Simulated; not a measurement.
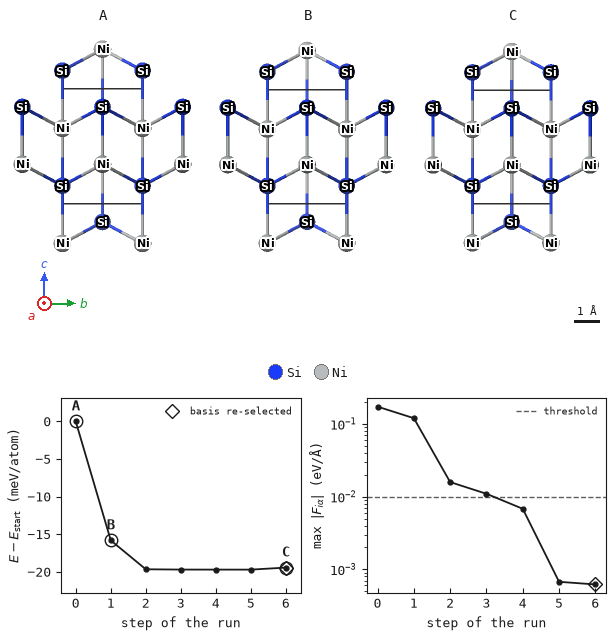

Frames of a relaxation of a crystal of SiNi (set up in Pmmn), marked on the history of the run. A ball-and-stick model of the cell of the calculation, seen along the a axis.

Case: relaxed functional: LDA.

Method: DFT LDA, scalar-relativistic, plane waves, PAW. Set-up: plane-wave cutoff 420 eV; k-point mesh 14 × 12 × 10; occupations gaussian; smearing width 0.1 eV; no spin polarisation; cell and atoms relaxed; force threshold 0.01 eV/Å; at most 60 steps.

Q: Describe the path.

A: After 5 accepted moves (6 points after the start) the energy has fallen by 19.4 meV per atom. Largest force component: 0.17 eV/Å at the start, 0.00062 eV/Å at the end. Pressure: −9.89 GPa at the start and −0.02 GPa at the end. At 1 point the geometry stayed and the basis and grid were re-selected for the new cell (energy shift of 0.3 meV per atom at most each time). The largest moves relative to the cell, 0.005 Å, are those of Ni atoms. By element the largest moves are Ni 0.005 Å, Si 0.004 Å. The volume changes by −5.1 %, with a 3.027 → 2.978 Å (−1.6 %), b 3.273 → 3.206 Å (−2.1 %), c 4.698 → 4.629 Å (−1.5 %). Some distances before and after: Ni–Si 2.395 → 2.348 Å, Ni–Si 2.358 → 2.322 Å, Ni–Si 2.340 → 2.307 Å. The space group stays Pmmn (No. 59). Energy changes below include the shifts from bases selected anew. From step 0 to 1: volume −3.0 %, energy −15.8 meV per atom. From step 1 to 6: volume −2.1 %, energy −3.6 meV per atom.

```tsv
step	E − E(0), meV/atom	largest force component, eV/Å	pressure, GPa	volume, Å³/atom	note
0	0.00	0.1734	-9.89	11.636	
1	-15.81	0.1203	-4.50	11.288	
2	-19.65	0.0159	0.48	11.021	
3	-19.69	0.0110	0.01	11.046	
4	-19.69	0.0068	0.00	11.045	
5	-19.69	0.0007	0.00	11.047	
6	-19.42	0.0006	-0.02	11.047	same geometry, new basis
```

Limits of the set-up: an element that often carries a moment was run without spin polarisation.

The LDA cell relaxation behind this (4 atoms in its input) took 2.7 min (wall time) on one thread of Arm Neoverse V1, with a peak memory of 0.6 GiB. Command: `dft run input.yaml --threads 1 --pin off --max-ram 2560MiB --backend cpu --events-out ev --progress --plain --runs-dir out`. The host was shared, and the program was a development build.
